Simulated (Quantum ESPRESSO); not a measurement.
**Band-structure run, with input and output: Cu (part 1 of 2)**

- system: Cu (1 atom in the cell)
- method: Kohn-Sham DFT of a periodic cell, TASK, SG15 PBE 1.2, no spin polarisation (Quantum ESPRESSO 7.5)

The structure derives from an entry of the Crystallography Open Database.

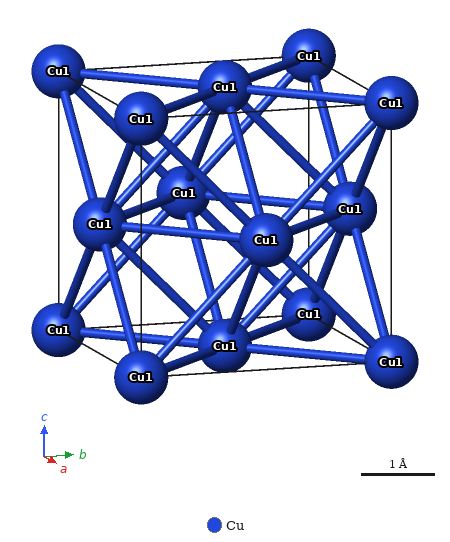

**Figure 1.** The structure (ball-and-stick view of the cell 4 times as large as that of the calculation, set on its symmetry axes, seen slightly off an axis; atoms are numbered from 1 in the order of the input). Near neighbours in the crystal (not all of them lie inside the picture): Cu has 12 Cu at 2.56 Å.

### The input
```
&CONTROL
  calculation = 'scf'
  prefix = 'pwscf'
  outdir = './tmp'
  pseudo_dir = './pseudo'
  tprnfor = .true.
  tstress = .true.
  disk_io = 'low'
/
&SYSTEM
  ibrav = 0
  nat = 1
  ntyp = 1
  ecutwfc = 70
  nbnd = 16
  input_dft = 'XC-000I-012L-000I-000I-707L-000I'
  occupations = 'smearing'
  smearing = 'fd'
  degauss = 0.00367493
/
&ELECTRONS
  conv_thr = 1d-08
  electron_maxstep = 120
  mixing_beta = 0.5
/
ATOMIC_SPECIES
Cu    63.5460 Cu_ONCV_PBE-1.2.upf
CELL_PARAMETERS angstrom
   0.0000000000    1.8075000000    1.8075000000
   1.8075000000    0.0000000000    1.8075000000
   1.8075000000    1.8075000000    0.0000000000
ATOMIC_POSITIONS crystal
Cu     0.0000000000    0.0000000000    0.0000000000
K_POINTS automatic
13 13 13 0 0 0
```

### File bands.in
```
&CONTROL
  calculation = 'bands'
  prefix = 'pwscf'
  outdir = './tmp'
  pseudo_dir = './pseudo'
  disk_io = 'low'
  verbosity = 'high'
/
&SYSTEM
  ibrav = 0
  nat = 1
  ntyp = 1
  ecutwfc = 70
  nbnd = 16
  input_dft = 'XC-000I-012L-000I-000I-707L-000I'
  occupations = 'smearing'
  smearing = 'fd'
  degauss = 0.00367493
/
&ELECTRONS
  conv_thr = 1d-08
  electron_maxstep = 120
  mixing_beta = 0.5
  diago_full_acc = .true.
/
ATOMIC_SPECIES
Cu    63.5460 Cu_ONCV_PBE-1.2.upf
CELL_PARAMETERS angstrom
   0.0000000000    1.8075000000    1.8075000000
   1.8075000000    0.0000000000    1.8075000000
   1.8075000000    1.8075000000    0.0000000000
ATOMIC_POSITIONS crystal
Cu     0.0000000000    0.0000000000    0.0000000000
K_POINTS crystal
60
 0.0000000000  0.0000000000  0.0000000000 1
 0.0625000000  0.0000000000  0.0625000000 1
 0.1250000000  0.0000000000  0.1250000000 1
 0.1875000000  0.0000000000  0.1875000000 1
 0.2500000000  0.0000000000  0.2500000000 1
 0.3125000000  0.0000000000  0.3125000000 1
 0.3750000000  0.0000000000  0.3750000000 1
 0.4375000000  0.0000000000  0.4375000000 1
 0.5000000000  0.0000000000  0.5000000000 1
 0.5000000000  0.0625000000  0.5625000000 1
 0.5000000000  0.1250000000  0.6250000000 1
 0.5000000000  0.1875000000  0.6875000000 1
 0.5000000000  0.2500000000  0.7500000000 1
 0.4375000000  0.3125000000  0.7500000000 1
 0.3750000000  0.3750000000  0.7500000000 1
 0.3375000000  0.3375000000  0.6750000000 1
 0.3000000000  0.3000000000  0.6000000000 1
 0.2625000000  0.2625000000  0.5250000000 1
 0.2250000000  0.2250000000  0.4500000000 1
 0.1875000000  0.1875000000  0.3750000000 1
 0.1500000000  0.1500000000  0.3000000000 1
 0.1125000000  0.1125000000  0.2250000000 1
 0.0750000000  0.0750000000  0.1500000000 1
 0.0375000000  0.0375000000  0.0750000000 1
 0.0000000000  0.0000000000  0.0000000000 1
 0.0625000000  0.0625000000  0.0625000000 1
 0.1250000000  0.1250000000  0.1250000000 1
 0.1875000000  0.1875000000  0.1875000000 1
 0.2500000000  0.2500000000  0.2500000000 1
 0.3125000000  0.3125000000  0.3125000000 1
 0.3750000000  0.3750000000  0.3750000000 1
 0.4375000000  0.4375000000  0.4375000000 1
 0.5000000000  0.5000000000  0.5000000000 1
 0.5250000000  0.4500000000  0.5250000000 1
 0.5500000000  0.4000000000  0.5500000000 1
 0.5750000000  0.3500000000  0.5750000000 1
 0.6000000000  0.3000000000  0.6000000000 1
 0.6250000000  0.2500000000  0.6250000000 1
 0.5833333333  0.2500000000  0.6666666667 1
 0.5416666667  0.2500000000  0.7083333333 1
 0.5000000000  0.2500000000  0.7500000000 1
 0.5000000000  0.2857142857  0.7142857143 1
 0.5000000000  0.3214285714  0.6785714286 1
 0.5000000000  0.3571428571  0.6428571429 1
 0.5000000000  0.3928571429  0.6071428571 1
 0.5000000000  0.4285714286  0.5714285714 1
 0.5000000000  0.4642857143  0.5357142857 1
 0.5000000000  0.5000000000  0.5000000000 1
 0.4821428571  0.4821428571  0.5357142857 1
 0.4642857143  0.4642857143  0.5714285714 1
 0.4464285714  0.4464285714  0.6071428571 1
 0.4285714286  0.4285714286  0.6428571429 1
 0.4107142857  0.4107142857  0.6785714286 1
 0.3928571429  0.3928571429  0.7142857143 1
 0.3750000000  0.3750000000  0.7500000000 1
 0.6250000000  0.2500000000  0.6250000000 1
 0.5937500000  0.1875000000  0.5937500000 1
 0.5625000000  0.1250000000  0.5625000000 1
 0.5312500000  0.0625000000  0.5312500000 1
 0.5000000000  0.0000000000  0.5000000000 1
```

Run as:
```bash
OMP_NUM_THREADS=1 pw.x -in pw.in > pw.out
OMP_NUM_THREADS=1 pw.x -in bands.in > bands.out
```

### Output
```
This program is part of the open-source Quantum ESPRESSO suite
     for quantum simulation of materials; please cite
         "P. Giannozzi et al., J. Phys.:Condens. Matter 21 395502 (2009);
         "P. Giannozzi et al., J. Phys.:Condens. Matter 29 465901 (2017);
         "P. Giannozzi et al., J. Chem. Phys. 152 154105 (2020);
          URL
     in publications or presentations arising from this work. More details at

     Message from routine matching_shortIDs:
     WARNING: an MGGA functional of one kind has been read together with a non-MGGA one of the other kind. This is not a standard choice and has not been tested outside PW.

     IMPORTANT: XC functional enforced from input :
     Exchange-correlation= XC-000I-012L-000I-000I-707L-000I
                           (   0  12   0   0   0 707   0)
     Any further DFT definition will be discarded
     Please, verify this is what you really want

     Message from routine setup:
     using ibrav=0 with symmetry is DISCOURAGED, use correct ibrav instead

     G-vector sticks info
     --------------------
     sticks:   dense  smooth     PW     G-vecs:    dense   smooth      PW
     Sum         439     439    151                 6231     6231    1243

     Using Slab Decomposition

     bravais-lattice index     =            0
     lattice parameter (alat)  =       4.8305  a.u.
     unit-cell volume          =      79.7006 (a.u.)^3
     number of atoms/cell      =            1
     number of atomic types    =            1
     number of electrons       =        19.00
     number of Kohn-Sham states=           16
     kinetic-energy cutoff     =      70.0000  Ry
     charge density cutoff     =     280.0000  Ry
     scf convergence threshold =      1.0E-08
     mixing beta               =       0.5000
     number of iterations used =            8  plain     mixing
     Exchange-correlation= XC-000I-012L-000I-000I-707L-000I
                           (   0  12   0   0   0 707   0)

     celldm(1)=   4.830501  celldm(2)=   0.000000  celldm(3)=   0.000000
     celldm(4)=   0.000000  celldm(5)=   0.000000  celldm(6)=   0.000000

     crystal axes: (cart. coord. in units of alat)
               a(1) = (   0.000000   0.707107   0.707107 )
               a(2) = (   0.707107   0.000000   0.707107 )
               a(3) = (   0.707107   0.707107   0.000000 )

     reciprocal axes: (cart. coord. in units 2 pi/alat)
               b(1) = ( -0.707107  0.707107  0.707107 )
               b(2) = (  0.707107 -0.707107  0.707107 )
               b(3) = (  0.707107  0.707107 -0.707107 )

     PseudoPot. # 1 for Cu read from file:
     Cu_ONCV_PBE-1.2.upf
     Pseudo is Norm-conserving, Zval = 19.0
     Generated using ONCVPSP code by D. R. Hamann
     Using radial grid of  602 points,  6 beta functions with:
                l(1) =   0
                l(2) =   0
                l(3) =   1
                l(4) =   1
                l(5) =   2
                l(6) =   2

     atomic species   valence    mass     pseudopotential
     Cu               19.00    63.54600     Cu( 1.00)

     48 Sym. Ops., with inversion, found

   Cartesian axes

     site n.     atom                  positions (alat units)
         1        Cu     tau(   1) = (   0.0000000   0.0000000   0.0000000  )

     number of k points=    84  Fermi-Dirac smearing, width (Ry)=  0.0037
                       cart. coord. in units 2pi/alat
        k(    1) = (   0.0000000   0.0000000   0.0000000), wk =   0.0009103
        k(    2) = (   0.0543928   0.0543928  -0.0543928), wk =   0.0072827
        k(    3) = (   0.1087857   0.1087857  -0.1087857), wk =   0.0072827
        k(    4) = (   0.1631785   0.1631785  -0.1631785), wk =   0.0072827
        k(    5) = (   0.2175713   0.2175713  -0.2175713), wk =   0.0072827
        k(    6) = (   0.2719641   0.2719641  -0.2719641), wk =   0.0072827
        k(    7) = (   0.3263570   0.3263570  -0.3263570), wk =   0.0072827
        k(    8) = (   0.1087857  -0.0000000   0.0000000), wk =   0.0054620
        k(    9) = (   0.1631785   0.0543928  -0.0543928), wk =   0.0218480
        k(   10) = (   0.2175713   0.1087857  -0.1087857), wk =   0.0218480
        k(   11) = (   0.2719641   0.1631785  -0.1631785), wk =   0.0218480
        k(   12) = (   0.3263570   0.2175713  -0.2175713), wk =   0.0218480
        k(   13) = (   0.3807498   0.2719641  -0.2719641), wk =   0.0218480
        k(   14) = (  -0.2719641  -0.3807498   0.3807498), wk =   0.0218480
        k(   15) = (  -0.2175713  -0.3263570   0.3263570), wk =   0.0218480
        k(   16) = (  -0.1631785  -0.2719641   0.2719641), wk =   0.0218480
        k(   17) = (  -0.1087857  -0.2175713   0.2175713), wk =   0.0218480
        k(   18) = (  -0.0543928  -0.1631785   0.1631785), wk =   0.0218480
        k(   19) = (   0.0000000  -0.1087857   0.1087857), wk =   0.0109240
        k(   20) = (   0.2175713  -0.0000000   0.0000000), wk =   0.0054620
        k(   21) = (   0.2719641   0.0543928  -0.0543928), wk =   0.0218480
        k(   22) = (   0.3263570   0.1087857  -0.1087857), wk =   0.0218480
        k(   23) = (   0.3807498   0.1631785  -0.1631785), wk =   0.0218480
        k(   24) = (   0.4351426   0.2175713  -0.2175713), wk =   0.0218480
        k(   25) = (  -0.2175713  -0.4351426   0.4351426), wk =   0.0218480
        k(   26) = (  -0.1631785  -0.3807498   0.3807498), wk =   0.0218480
        k(   27) = (  -0.1087857  -0.3263570   0.3263570), wk =   0.0218480
        k(   28) = (  -0.0543928  -0.2719641   0.2719641), wk =   0.0218480
        k(   29) = (   0.0000000  -0.2175713   0.2175713), wk =   0.0109240
        k(   30) = (   0.3263570  -0.0000000   0.0000000), wk =   0.0054620
        k(   31) = (   0.3807498   0.0543928  -0.0543928), wk =   0.0218480
        k(   32) = (   0.4351426   0.1087857  -0.1087857), wk =   0.0218480
        k(   33) = (   0.4895355   0.1631785  -0.1631785), wk =   0.0218480
        k(   34) = (  -0.1631785  -0.4895355   0.4895355), wk =   0.0218480
        k(   35) = (  -0.1087857  -0.4351426   0.4351426), wk =   0.0218480
        k(   36) = (  -0.0543928  -0.3807498   0.3807498), wk =   0.0218480
        k(   37) = (   0.0000000  -0.3263570   0.3263570), wk =   0.0109240
        k(   38) = (   0.4351426  -0.0000000   0.0000000), wk =   0.0054620
        k(   39) = (   0.4895355   0.0543928  -0.0543928), wk =   0.0218480
        k(   40) = (   0.5439283   0.1087857  -0.1087857), wk =   0.0218480
        k(   41) = (  -0.1087857  -0.5439283   0.5439283), wk =   0.0218480
        k(   42) = (  -0.0543928  -0.4895355   0.4895355), wk =   0.0218480
        k(   43) = (   0.0000000  -0.4351426   0.4351426), wk =   0.0109240
        k(   44) = (   0.5439283  -0.0000000   0.0000000), wk =   0.0054620
        k(   45) = (   0.5983211   0.0543928  -0.0543928), wk =   0.0218480
        k(   46) = (  -0.0543928  -0.5983211   0.5983211), wk =   0.0218480
        k(   47) = (   0.0000000  -0.5439283   0.5439283), wk =   0.0109240
        k(   48) = (   0.6527140  -0.0000000   0.0000000), wk =   0.0054620
        k(   49) = (   0.0000000  -0.6527140   0.6527140), wk =   0.0109240
        k(   50) = (   0.2175713   0.1087857   0.0000000), wk =   0.0218480
        k(   51) = (   0.2719641   0.1631785  -0.0543928), wk =   0.0436959
        k(   52) = (   0.3263570   0.2175713  -0.1087857), wk =   0.0436959
        k(   53) = (   0.3807498   0.2719641  -0.1631785), wk =   0.0436959
        k(   54) = (  -0.2719641  -0.3807498   0.4895355), wk =   0.0436959
        k(   55) = (   0.3263570   0.1087857   0.0000000), wk =   0.0218480
        k(   56) = (   0.3807498   0.1631785  -0.0543928), wk =   0.0436959
        k(   57) = (   0.4351426   0.2175713  -0.1087857), wk =   0.0436959
        k(   58) = (  -0.2175713  -0.4351426   0.5439283), wk =   0.0436959
        k(   59) = (  -0.1631785  -0.3807498   0.4895355), wk =   0.0436959
        k(   60) = (  -0.1087857  -0.3263570   0.4351426), wk =   0.0436959
        k(   61) = (  -0.0543928  -0.2719641   0.3807498), wk =   0.0436959
        k(   62) = (   0.0000000  -0.2175713   0.3263570), wk =   0.0218480
        k(   63) = (   0.4351426   0.1087857   0.0000000), wk =   0.0218480
        k(   64) = (   0.4895355   0.1631785  -0.0543928), wk =   0.0436959
        k(   65) = (  -0.1631785  -0.4895355   0.5983211), wk =   0.0436959
        k(   66) = (  -0.1087857  -0.4351426   0.5439283), wk =   0.0436959
        k(   67) = (  -0.0543928  -0.3807498   0.4895355), wk =   0.0436959
        k(   68) = (   0.0000000  -0.3263570   0.4351426), wk =   0.0218480
        k(   69) = (   0.5439283   0.1087857   0.0000000), wk =   0.0218480
        k(   70) = (  -0.1087857  -0.5439283   0.6527140), wk =   0.0436959
        k(   71) = (  -0.0543928  -0.4895355   0.5983211), wk =   0.0436959
        k(   72) = (   0.0000000  -0.4351426   0.5439283), wk =   0.0218480
        k(   73) = (  -0.0543928  -0.5983211   0.7071068), wk =   0.0218480
        k(   74) = (   0.0000000  -0.5439283   0.6527140), wk =   0.0218480
        k(   75) = (   0.4351426   0.2175713   0.0000000), wk =   0.0218480
        k(   76) = (  -0.2175713  -0.4351426   0.6527140), wk =   0.0436959
        k(   77) = (  -0.1631785  -0.3807498   0.5983211), wk =   0.0436959
        k(   78) = (  -0.1631785  -0.4895355   0.7071068), wk =   0.0218480
        k(   79) = (  -0.1087857  -0.4351426   0.6527140), wk =   0.0436959
        k(   80) = (  -0.0543928  -0.3807498   0.5983211), wk =   0.0436959
        k(   81) = (   0.0000000  -0.3263570   0.5439283), wk =   0.0218480
        k(   82) = (  -0.0543928  -0.4895355   0.7071068), wk =   0.0218480
        k(   83) = (   0.0000000  -0.4351426   0.6527140), wk =   0.0218480
        k(   84) = (  -0.0543928  -0.3807498   0.7071068), wk =   0.0218480

     Dense  grid:     6231 G-vectors     FFT dimensions: (  25,  25,  25)

     WARNING: libxc functional with ID   12 depends
      on external parameters: check the user_guide of
      QE if you need to modify them or to check their
      default values.

     WARNING: libxc functional with ID  707 depends
      on external parameters: check the user_guide of
      QE if you need to modify them or to check their
      default values.

     Initial potential from superposition of free atoms

     starting charge      18.9734, renormalised to      19.0000
     Starting wfcs are random

     Self-consistent Calculation

     iteration #  1     ecut=    70.00 Ry     beta= 0.50
     Davidson diagonalization with overlap
     ethr =  1.00E-02,  avg # of iterations =  9.1

     total energy              =    -365.60867899 Ry
     estimated scf accuracy    <     199.09822687 Ry

     iteration #  2     ecut=    70.00 Ry     beta= 0.50
     Davidson diagonalization with overlap
     ethr =  1.00E-02,  avg # of iterations =  1.0

     total energy              =    -365.43495347 Ry
     estimated scf accuracy    <      51.28802340 Ry

     iteration #  3     ecut=    70.00 Ry     beta= 0.50
     Davidson diagonalization with overlap
     ethr =  1.00E-02,  avg # of iterations =  1.0

     total energy              =    -365.44482680 Ry
     estimated scf accuracy    <       0.25675743 Ry

     iteration #  4     ecut=    70.00 Ry     beta= 0.50
     Davidson diagonalization with overlap
     ethr =  1.35E-03,  avg # of iterations =  1.1

     total energy              =    -365.44617950 Ry
     estimated scf accuracy    <       0.01673034 Ry

     iteration #  5     ecut=    70.00 Ry     beta= 0.50
     Davidson diagonalization with overlap
     ethr =  8.81E-05,  avg # of iterations =  1.5

     total energy              =    -365.44622406 Ry
     estimated scf accuracy    <       0.00212218 Ry

     iteration #  6     ecut=    70.00 Ry     beta= 0.50
     Davidson diagonalization with overlap
     ethr =  1.12E-05,  avg # of iterations =  1.7

     total energy              =    -365.44623565 Ry
     estimated scf accuracy    <       0.00000602 Ry

     iteration #  7     ecut=    70.00 Ry     beta= 0.50
     Davidson diagonalization with overlap
     ethr =  3.17E-08,  avg # of iterations =  2.2

     total energy              =    -365.44623632 Ry
     estimated scf accuracy    <       0.00001873 Ry

     iteration #  8     ecut=    70.00 Ry     beta= 0.50
     Davidson diagonalization with overlap
     ethr =  3.17E-08,  avg # of iterations =  1.5

     total energy              =    -365.44623650 Ry
     estimated scf accuracy    <       0.00000002 Ry

     iteration #  9     ecut=    70.00 Ry     beta= 0.50
     Davidson diagonalization with overlap
     ethr =  1.31E-10,  avg # of iterations =  2.0

     total energy              =    -365.44623650 Ry
     estimated scf accuracy    <       0.00000020 Ry

     iteration # 10     ecut=    70.00 Ry     beta= 0.50
     Davidson diagonalization with overlap
     ethr =  1.31E-10,  avg # of iterations =  1.0

     End of self-consistent calculation

          k = 0.0000 0.0000 0.0000 (   749 PWs)   bands (ev):

  -101.1502 -56.5688 -56.5688 -56.5688   7.2745  13.9573  13.9573  13.9573
    14.8425  14.8425  42.4632  45.7675  45.7675  45.7675  48.1720  48.1720

          k = 0.0544 0.0544-0.0544 (   791 PWs)   bands (ev):

  -101.1496 -56.5764 -56.5701 -56.5701   7.5126  13.9026  13.9940  13.9940
    14.8164  14.8164  40.9214  43.6830  45.0008  45.0008  49.2522  49.2522

          k = 0.1088 0.1088-0.1088 (   791 PWs)   bands (ev):

  -101.1469 -56.5963 -56.5731 -56.5731   8.2099  13.7869  14.0847  14.0847
    14.7986  14.7986  36.7038  43.0773  43.9382  43.9382  50.3617  50.9010

          k = 0.1632 0.1632-0.1632 (   800 PWs)   bands (ev):

  -101.1432 -56.6246 -56.5773 -56.5773   9.2985  13.6922  14.1241  14.1241
    14.8717  14.8717  32.3547  42.5232  43.1221  43.1221  49.6805  49.6805

          k = 0.2176 0.2176-0.2176 (   790 PWs)   bands (ev):

  -101.1391 -56.6543 -56.5817 -56.5817  10.5669  13.8482  14.0683  14.0683
    15.0644  15.0644  28.3112  41.8461  42.6092  42.6092  47.6997  47.6997

          k = 0.2720 0.2720-0.2720 (   784 PWs)   bands (ev):

  -101.1357 -56.6789 -56.5853 -56.5853  11.4864  13.9836  13.9836  14.7096
    15.2723  15.2723  24.7359  41.2443  42.3740  42.3740  46.1692  46.1692

          k = 0.3264 0.3264-0.3264 (   787 PWs)   bands (ev):

  -101.1339 -56.6928 -56.5874 -56.5874  11.7939  13.9272  13.9272  15.3994
    15.3994  16.1277  22.1008  40.8993  42.3288  42.3288  45.3040  45.3040

          k = 0.1088-0.0000 0.0000 (   793 PWs)   bands (ev):

  -101.1493 -56.5761 -56.5718 -56.5718   7.5916  13.8611  14.0218  14.0218
    14.7513  14.8678  41.4727  43.2378  43.2378  44.4623  49.8135  50.8484

          k = 0.1632 0.0544-0.0544 (   795 PWs)   bands (ev):

  -101.1472 -56.5910 -56.5753 -56.5738   8.1352  13.7462  14.1113  14.1153
    14.6791  14.8932  38.3213  41.8128  41.9631  45.3377  48.7617  50.5793

          k = 0.2176 0.1088-0.1088 (   796 PWs)   bands (ev):

  -101.1438 -56.6161 -56.5798 -56.5772   9.0961  13.6212  14.1537  14.1878
    14.7204  14.9648  33.9453  40.7765  41.3037  45.8913  47.2516  50.5312

          k = 0.2720 0.1632-0.1632 (   796 PWs)   bands (ev):

  -101.1399 -56.6448 -56.5843 -56.5819  10.3278  13.6184  14.0641  14.1665
    14.9884  15.1263  29.7832  40.1499  40.7137  43.8362  47.7428  50.8231

          k = 0.3264 0.2176-0.2176 (   790 PWs)   bands (ev):
```

Time and hardware: the TASK band structure behind this took 97 s on one thread of Arm Neoverse N1. The host was shared with other jobs, which can slow a run.
